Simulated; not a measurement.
```xyz
5
Lattice="5.7700 0.0000 0.0000 0.0000 5.7700 0.0000 0.0000 0.0000 5.7700" Properties=species:S:1:pos:R:3 pbc="T T T"
Cs    0.0000    0.0000    0.0000
Hg    2.8850    2.8850    2.8850
Br    0.0000    2.8850    2.8850
Br    2.8850    0.0000    2.8850
Br    2.8850    2.8850    0.0000
```

Space group Pm-3m.

Theory: DFT PBE, scalar-relativistic, plane waves, PAW.

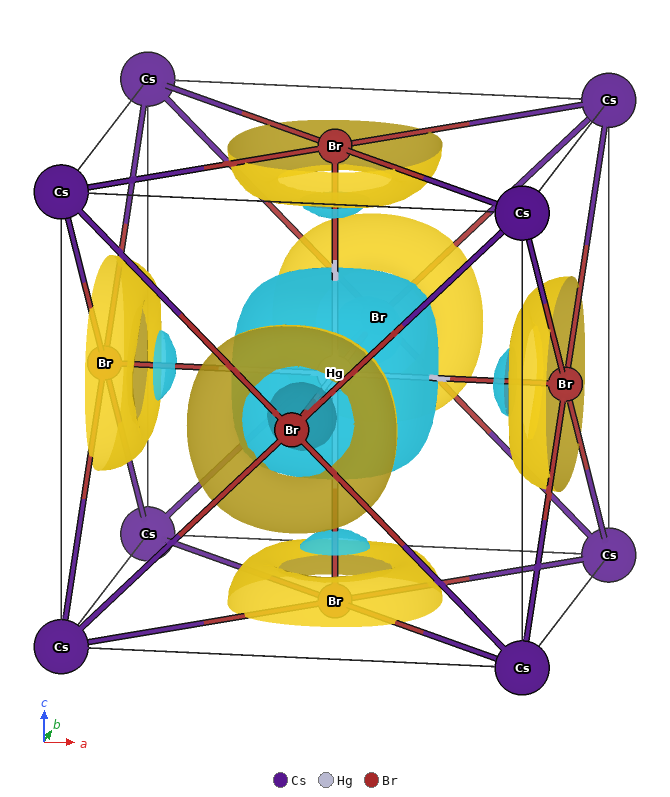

CsHgBr3. Density of the crystal less the sum of free-atom densities: yellow surfaces at +0.02 and cyan ones at −0.02 e/Å³, in the conventional cell seen slightly off an axis (the regions close to the nuclei are left out). Cores are masked to 1.0 Å (Cs), 0.9 Å (Hg) and 0.8 Å (Br).

In a PAW calculation such maps are meaningful between the atoms, not at the nuclei.

### What does the deformation density say about the bonding?

Br–Hg (2.88 Å): Δρ is +0.013 e/Å³ at the midpoint, so little or no bond charge builds up halfway.
- Over the whole cell, outside the masked cores, the largest gain, 0.05 e/Å³, lies 0.9 Å from a bromine nucleus, and the largest loss, 0.06 e/Å³, lies 1.0 Å from a mercury nucleus.
- The rearranged charge, half the integral of |Δρ|, is about 0.18 e an atom.
- Bader charges: Cs +0.88, Hg +0.64 and Br −0.51 e.

Cost: the run behind this (5 atoms in its input) took 34 s (wall time) on one thread of Arm Neoverse V1, with a peak memory of 0.45 GiB. The command was `dft run input.yaml --threads 1 --pin off --max-ram 3072MiB --backend cpu --events-out ev --progress --plain --runs-dir out`. The host was shared, so the time is rough. The program was a development build.
